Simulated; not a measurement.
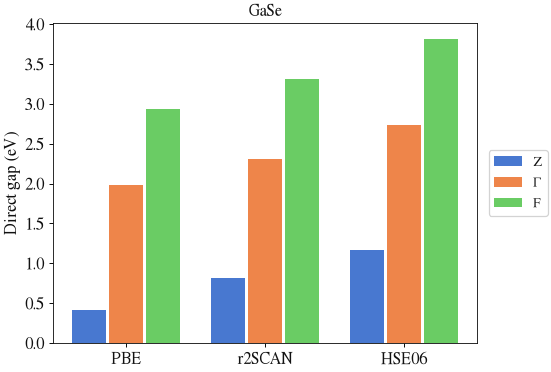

Direct gap at each named k point, by several methods on one cell of GaSe, space group R3m, 4 atoms in the primitive cell, relaxed with r2SCAN+rVV10, then under +5.13 % hydrostatic strain; a = 3.949 Å, c = 25.325 Å (hexagonal axes). All runs are without spin-orbit coupling and carry no moments. The names follow the standardised cell of this lattice; in reduced coordinates of the cell that was run, Z is (−0.5, −0.5, −0.5) and F is (−0.5, 0, −0.5).

### Does HSE06 open these direct gaps by one amount over PBE?

The shifts are +0.75 eV at Z, +0.75 eV at Γ and +0.89 eV at F, and at points that aren't plotted +0.83 eV (L): over the named points that both runs hold, a spread of 0.14 eV on a mean of 0.80 eV, so one shift describes them only roughly.

### How do the methods rank at Z?

From low to high: PBE 0.42, r2SCAN 0.81, HSE06 1.17 eV.

```csv
method,program,Z (eV),Γ (eV),F (eV)
PBE,unnamed code,0.42,1.98,2.93
r2SCAN,unnamed code,0.81,2.31,3.31
HSE06,unnamed code,1.17,2.73,3.82
```

Settings. PBE: built-in PAW set, 8×8×8 k mesh, 420 eV cutoff, Fermi-Dirac smearing of 0.02 eV. r2SCAN: built-in PAW set, 8×8×8 k mesh, 500 eV cutoff, fixed occupations. HSE06: built-in PAW set, 6×6×6 k mesh, 420 eV cutoff, fixed occupations.

Spin-orbit coupling is left out, which matters for Se. The cell comes from a database of computed structures, and whether it is the stable form of this composition wasn't checked. LDA, GGA and most meta-GGA functionals understate gaps. r2SCAN and HSE06: the PAW data sets were made with another functional. HSE06: the k mesh is thin for exact exchange. The names follow the standardised cell of this lattice; in reduced coordinates of the cell that was run, L is (0, 0, −0.5).

Wall-clock times with 4 atoms in the input: PBE single point, 7.6 s; r2SCAN single point, 18 s; HSE06 single point, 6.3 min. They ran on 4 threads of Arm Neoverse V1. Launch command: `dft run input.yaml --threads 4 --pin off --max-ram 4608MiB --backend cpu --events-out ev --progress --plain --runs-dir out`. The times give a sense of scale, and aren't a controlled comparison. The hosts were shared with other jobs. The program was a development build.
